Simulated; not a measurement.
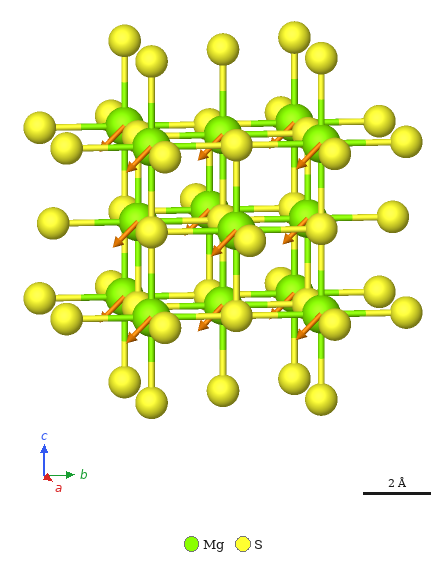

A scan of solid MgS (Fm-3m): the whole Mg sublattice is shifted rigidly, towards the nearest copy of atom 1 (Mg) at 3.679 Å, all else fixed. The picture shows the reference cell. The orange arrows give the direction of positive displacement. The picture is a ball-and-stick view of the conventional cell (4 times the calculation's cell), seen along the a axis, with a slight tilt. Lengths and directions refer to the drawn axes.

Theory: DFT PBE, scalar-relativistic, plane waves, PAW. (plane-wave cutoff 420 eV; k-point mesh 8 × 8 × 8; occupations gaussian; smearing width 0.05 eV; no spin polarisation). Energies (free energies at the smearing named) are counted from the cell as listed in its source, which wasn't relaxed.

```
Mg S
1.0
     0.00000    2.60165    2.60165
     2.60165    0.00000    2.60165
     2.60165    2.60165    0.00000
Mg S
1 1
Direct
  0.00000 0.00000 0.00000
  0.50000 0.50000 0.50000
```

> What energies does the calculation give (the displacement: −0.5000, −0.3750, −0.2500, −0.1250, 0.0000, 0.0625, 0.1250, 0.1875, 0.2500, 0.3125, 0.3750, 0.4375, 0.5000 Å)?

```
displacement (Å)  energy change (meV/cell)
         −0.5000                       411
         −0.3750                       217
         −0.2500                        91
         −0.1250                        22
          0.0000                         0
          0.0625                         5
          0.1250                        22
          0.1875                        50
          0.2500                        91
          0.3125                       147
          0.3750                       217
          0.4375                       305
          0.5000                       411
```

Points that are alike by symmetry were computed once.

Of the computed points the lowest is at the displacement 0.00 Å, 0 meV/cell. At the ends of the scan the energy is 411 meV/cell (−0.50 Å) and 411 meV/cell (0.50 Å). A fit over the points gives a curvature at zero of about 2.8 eV/Å² per cell. The well is symmetric. At the highest point the shortest interatomic distance is 2.28 Å, against 2.60 Å in the reference. The distortion takes the space group from Fm-3m to Imm2.

As a plot (hollow markers are points alike by symmetry):

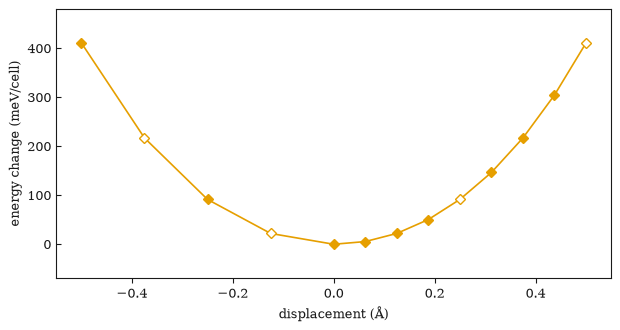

Run times: 9 of the runs behind this (PBE single point; inputs of 2 atoms) took 1 to 3.9 s of wall time each (median 3 s), on one thread of Arm Neoverse V2 (where recorded). Some hosts were shared with other jobs. The program was a development build.
